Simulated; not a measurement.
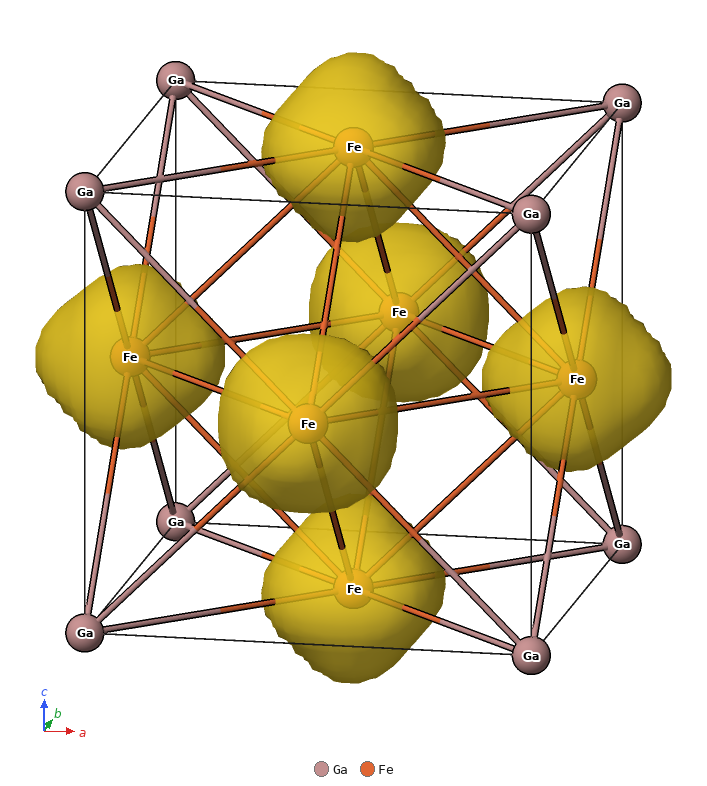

GaFe₃. Isosurfaces of the spin density (up minus down) at +0.4 (yellow) and −0.4 e/Å³ (cyan), seen slightly off an axis. Sticks mark near contacts.

Space group Pm-3m; computed pressure about −7 GPa in this cell; spin-polarised.

The calculation used an electronic-structure code, DFT r2SCAN, scalar-relativistic, plane waves, PAW.

```
Ga Fe
1.0
     3.70100    0.00000    0.00000
     0.00000    3.70100    0.00000
     0.00000    0.00000    3.70100
Ga Fe
1 3
Direct
  0.00000 0.00000 0.00000
  0.00000 0.50000 0.50000
  0.50000 0.00000 0.50000
  0.50000 0.50000 0.00000
```

Question: Where is the spin, and how is it ordered?

Answer: The largest spin moments sit on Fe: +2.7 μB (×3) in one cell of 4 atoms, with smaller moments on other sites: Ga (up to −0.18 μB): parallel moments (a ferromagnetic arrangement) in this solution. The cell of the calculation (4 atoms) carries 7.4 μB of net spin moment. Only one sign reaches the isovalue.

The r2SCAN single point behind this (4 atoms in its input) took 2 min of wall time on one thread of Arm Neoverse V1, with a peak memory of 0.68 GiB. The host was shared, and the program was a development build.
